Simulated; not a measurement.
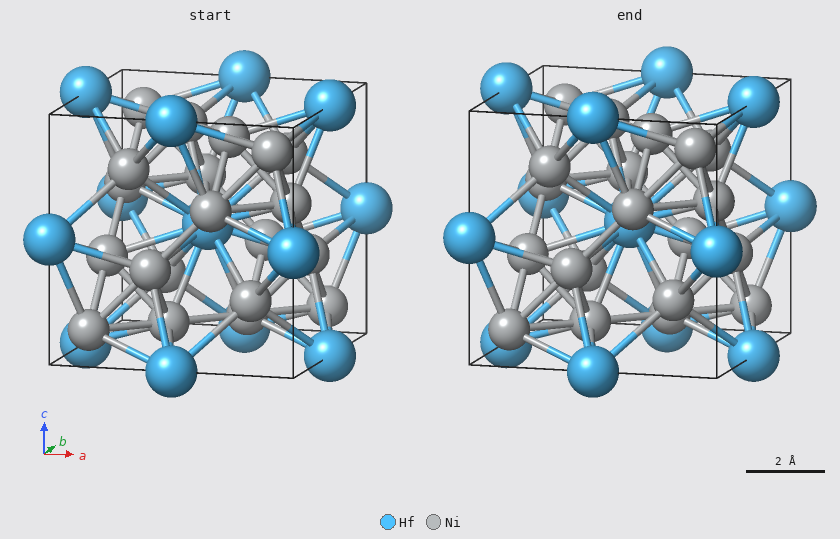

The structure of crystalline HfNi5 (set up in F-43m) (coarse preliminary run) before (left) and after (right) a relaxation, at one scale.

The picture is a ball-and-stick view of the conventional cell (4 times the calculation's cell), seen slightly off an axis. Lengths and directions refer to the drawn axes.

All numbers below come from an electronic-structure code, DFT PBE, scalar-relativistic, plane waves, PAW.

The input:
```yaml
crystal:
  lattice:
    - [0.0, 3.2980257483, 3.2980257483]
    - [3.2980257483, 0.0, 3.2980257483]
    - [3.2980257483, 3.2980257483, 0.0]
  atoms:
    - { symbol: Hf, position: [0.5, 0.5, 0.5] }
    - { symbol: Ni, position: [0.87600953, 0.87600953, 0.87600953], spin: -0.15 }
    - { symbol: Ni, position: [0.37197142, 0.87600953, 0.87600953], spin: -0.15 }
    - { symbol: Ni, position: [0.25, 0.25, 0.25], spin: -0.21 }
    - { symbol: Ni, position: [0.87600953, 0.37197142, 0.87600953], spin: -0.15 }
    - { symbol: Ni, position: [0.87600953, 0.87600953, 0.37197142], spin: -0.15 }
basis:
  ecutwfc: 420
kpoints:
  mp_grid: { grid: [6, 6, 6] }
hamiltonian:
  xc: pbe
scf:
  occupations: { method: gaussian, width: 0.1 }
output:
  forces: true
  stress: true
  eigenvalues: true
  populations: true
magnetization:
  spin_polarized: true
relax:
  adjacent_minimum: "off"
  f_tol: 0.05
  max_steps: 80
  cell: { stress_tol: 0.5 }
```

Command:
```bash
dft run input.yaml --threads 1 --pin off --max-ram 2560MiB --backend cpu --events-out ev --progress --plain --runs-dir out
```

**Summarise the run.**

The atoms keep their places relative to the cell (all moves are under 0.005 Å). The drawn cell changes as follows: a = b = c 6.596 → 6.684 Å (+1.3 %); the volume changes by +4.0 %. Near-neighbour distances that change, for instance: Hf1–Ni4 2.856 → 2.894 Å, Hf1–Ni2 2.737 → 2.773 Å, Ni2–Ni3 2.313 → 2.344 Å, Ni2–Ni3 (another image) 2.351 → 2.382 Å. The space group stays F-43m (No. 216). After 2 accepted moves (3 points after the start) the energy has fallen by 12.4 meV per atom. Largest force component: 0.021 eV/Å at the start, 0.014 eV/Å at the end. Pressure: 8.38 GPa at the start and 0.15 GPa at the end. At 1 point the geometry stayed and the basis and grid were re-selected for the new cell (energy shift of 0.2 meV per atom at most each time).

Cost: a run of the PBE cell relaxation behind this (6 atoms in its input) took 2.6 min of wall time on one thread of Arm Neoverse V1, with a peak memory of 0.45 GiB. The host was shared with other jobs. The program was a development build.
